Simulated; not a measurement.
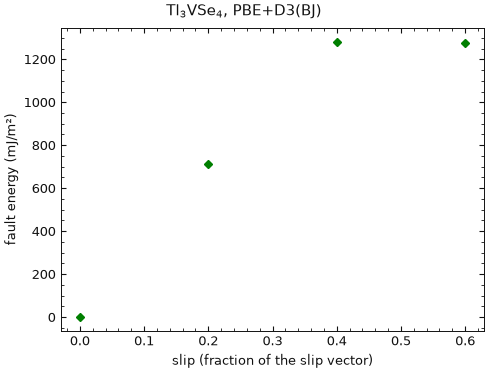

The picture above shows the fault energy against slip for Tl₃VSe₄, space group I-43m (No. 217).

The given structure:
```
CELL_PARAMETERS angstrom
-3.85732 3.85732 -3.85732
-3.85732 -3.85732 3.85732
0.00000 7.71463 7.71463
ATOMIC_POSITIONS crystal
V 0.00000 0.00000 0.91430
V 0.50000 0.50000 0.41430
Tl 0.75000 0.25000 0.16430
Tl 0.25000 0.75000 0.66430
Tl 0.25000 0.75000 0.16430
Tl 0.75000 0.25000 0.66430
Tl 0.50000 0.50000 0.91430
Tl 0.00000 0.00000 0.41430
Se 0.67138 0.67138 0.24292
Se 0.17138 0.17138 0.74292
Se 0.17138 0.17138 0.08568
Se 0.67138 0.67138 0.58568
Se 0.65724 0.00000 0.91430
Se 0.15724 0.50000 0.41430
Se 0.00000 0.65724 0.91430
Se 0.50000 0.15724 0.41430
```

Method: rigid slide of a crystal across a plane by tilting cell vector c, one fault a cell, unrelaxed, by plane-wave density functional theory with PAW datasets, free energies less that of the undisturbed cell; scalar-relativistic. Level: PBE with D3(BJ), no spin polarisation.

wave cutoff 420 eV; k mesh 4×4×3; occupations Gaussian; smearing width 0.05 eV; k shift (0, 0, 0) (mesh steps); start relaxed; height of the cut 0 (fraction of cell vector c); slip vector (1, 0) (multiples of cell vectors a and b).

From this curve and the settings, what does the calculation give for the shear traction and gap on the k mesh at the same points?

The shear traction goes from 0.00 GPa at slip 0.0 to −2.17 GPa at 0.6, not monotonically, with a high of 6.83 GPa at 0.2. The gap on the k mesh is zero at slip 0.4 and open elsewhere, at most 1.530 eV at 0.0.

| slip (fraction of the slip vector) | shear traction (GPa) | gap on the k mesh (eV) |
| --- | --- | --- |
| 0.0 | 0.00 | 1.530 |
| 0.2 | 6.83 | 0.744 |
| 0.4 | 1.42 | 0.000 |
| 0.6 | −2.17 | 0.121 |

Keep in mind: gap closes along the scan on a mesh chosen for the insulator; odd k mesh can miss points on the zone edge.

Cost: 4 of the runs behind this (PBE+D3(BJ) single point; inputs of 16 atoms) needed 40 to 96 s of wall time each, on 2 threads of Arm Neoverse V2. Launch command: `dft run input.yaml --threads 2 --pin off --max-ram 5120MiB --backend cpu --events-out ev --progress --plain --runs-dir out`. The hosts were shared, and the program was a development build.
